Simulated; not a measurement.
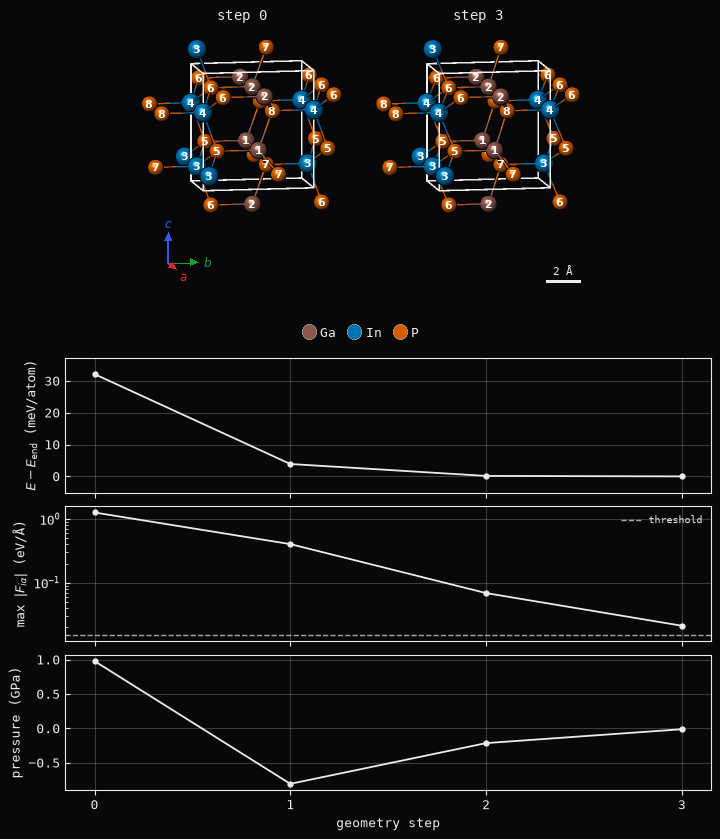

First and last geometry of a relaxation of crystalline InGaP$_{2}$ (set up in P3m1), with the history of the run. The picture is a ball-and-stick view of the cell of the calculation, seen slightly off an axis.

Case: 2 of 4 In sites taken by Ga, cell and atoms relaxed.

Method: DFT PBE, scalar-relativistic, plane waves, PAW.

The input:
```yaml
crystal:
  lattice:
    - [-4.044511809, 0.0, 0.0]
    - [0.0, 0.0, -6.6488223968]
    - [0.0, -7.0052999449, 0.0]
  atoms:
    - { symbol: Ga, position: [1.0, 0.4997305045, 0.3333333333] }
    - { symbol: Ga, position: [0.5, 0.4997305045, 0.8333333333] }
    - { symbol: In, position: [0.5, 0.9997305045, 0.1666666667] }
    - { symbol: In, position: [1.0, 0.9997305045, 0.6666666667] }
    - { symbol: P, position: [1.0, 0.1252684955, 0.3333333333] }
    - { symbol: P, position: [0.5, 0.1252684955, 0.8333333333] }
    - { symbol: P, position: [0.5, 0.6252684955, 0.1666666667] }
    - { symbol: P, position: [1.0, 0.6252684955, 0.6666666667] }
basis:
  ecutwfc: 420
kpoints:
  mp_grid: { grid: [10, 6, 6] }
hamiltonian:
  xc: pbe
scf:
  occupations: { method: gaussian, width: 0.01 }
output:
  forces: true
  stress: true
  eigenvalues: true
relax:
  adjacent_minimum: "off"
  f_tol: 0.015
  max_steps: 60
  cell: { stress_tol: 0.15 }
```

Run as
```bash
dft run input.yaml --threads 1 --pin off --max-ram 2560MiB --backend cpu --events-out ev --progress --plain --runs-dir out
```

**Read the history and describe the run.**

The run was cut off at its time limit before it had confirmed the relaxation, so the last structure need not be the relaxed one. The largest moves relative to the cell, 0.11 Å, are those of P5 and P6. P6 goes along +b. By element the largest moves are P 0.11 Å, In 0.01 Å. Ga stays in place. The drawn cell changes as follows: a 4.045 → 4.042 Å (−0.1 %), b 6.649 → 6.682 Å (+0.5 %), c 7.005 → 7.000 Å (−0.1 %); the volume changes by +0.4 %. Among the contacts that change: Ga1–P5 2.490 → 2.391 Å, In3–P7 2.490 → 2.582 Å, In3–P5 2.480 → 2.523 Å, Ga1–P7 2.480 → 2.451 Å. Among the angles between lasting bonds that change: In3–P6–In4 109.3° → 106.4°, P5–In3–P5 109.3° → 106.4°, P5–In3–P7 109.7° → 112.4°. The space group stays P3m1 (No. 156). After 3 geometry steps the energy has fallen by 32.1 meV per atom. Largest force component: 1.3 eV/Å at the start, 0.021 eV/Å at the end. The pressure goes from 0.98 to −0.01 GPa.

```
step  E − E(0), meV/atom  largest force component, eV/Å  pressure, GPa  volume, Å³/atom
   0                0.00                         1.2674           0.98           23.548
   1              -28.25                         0.4042          -0.81           23.884
   2              -32.00                         0.0688          -0.21           23.702
   3              -32.15                         0.0211          -0.01           23.632
```

Run time: the PBE cell relaxation behind this (8 atoms in its input) was stopped at its time limit after 9.1 min of wall time on one thread of Arm Neoverse V2, with a peak memory of 0.92 GiB. The host was shared, so the time is rough. The program was a development build.
